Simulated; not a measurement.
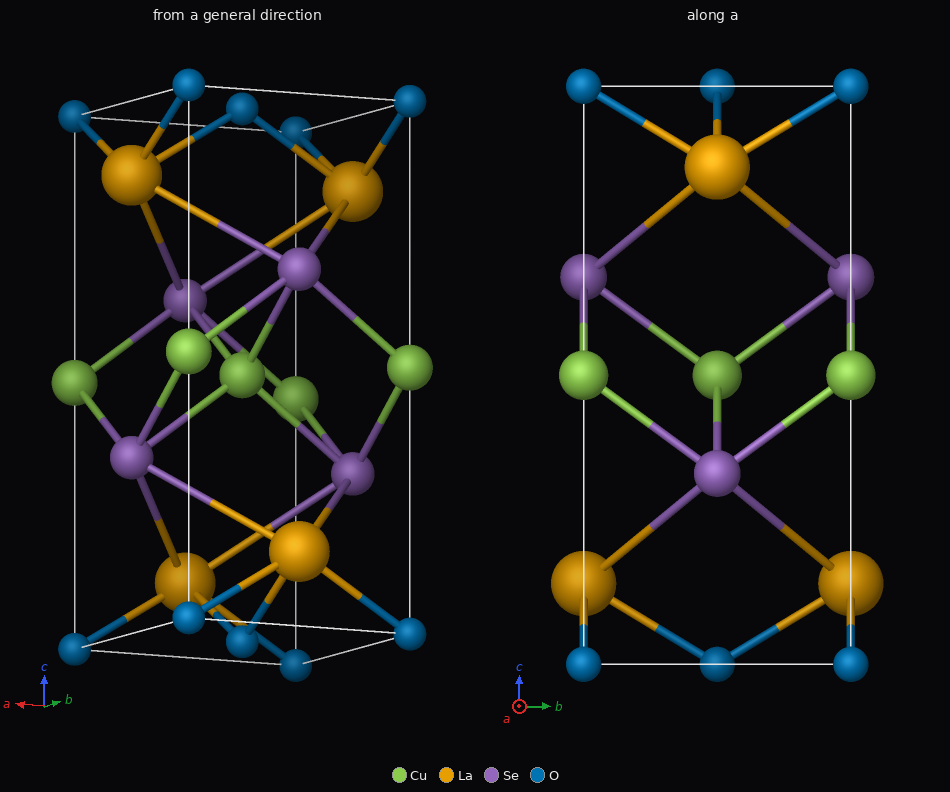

The figure gives a ball-and-stick picture of the atoms, viewed from a general direction and along the a axis. The conventional unit cell is outlined; an atom on or near a face, edge or corner is repeated at each equivalent position.

Cell dimensions are a = 4.02 Å, b = 4.02 Å, c = 8.69 Å, α = 90.00°, β = 90.00°, γ = 90.00°.

Sticks mark Cu–Se up to 3.14 Å, La–O up to 2.96 Å, La–Se up to 4.14 Å (cut-off distances).

### Formula?

LaCuSeO. The cell holds 2 La, 2 Cu, 2 Se, 2 O, counting shared atoms by their share.

### Name the space group.

P4/nmm (No. 129), with Cu on 2b, La on 2c, Se on 2c and O on 2a.

About the cell: it is a structure as deposited in the Crystallography Open Database, scaled to 96.5 % of the listed volume, and it is unrelaxed. A calculation with the program used it as input.

Timing: the run behind this (8 atoms in its input) took 2 min of wall time on one thread (processor not recorded). The program was a development build.
